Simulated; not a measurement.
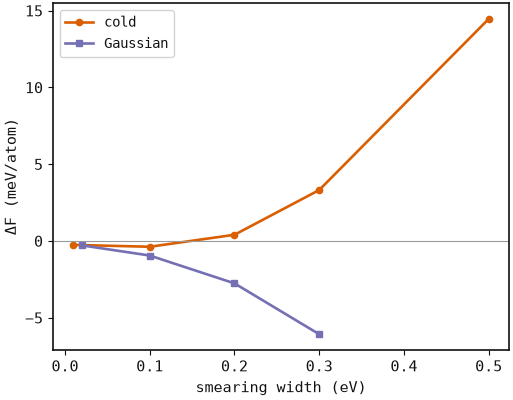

Free energy against smearing width for several smearing schemes.
Al$_{3}$Ru$_{2}$ (I4/mmm, 5 atoms in the cell); DFT PBE, scalar-relativistic, plane waves, PAW; cutoff 420 eV, 16×16×16 k-mesh.
ΔF is counted from the tetrahedron result.

**How far does each scheme shift the free energy at its largest width?**

Cold smearing: 14 meV/atom at 0.5 eV. Gaussian smearing: −6.1 meV/atom at 0.3 eV.

Cost: 10 timed runs behind this (PBE single point) took 22 to 36 s of wall time each (median 27 s), on one thread of Arm Neoverse V1 or Intel Xeon at 2.7 GHz. Shared hosts; development build.
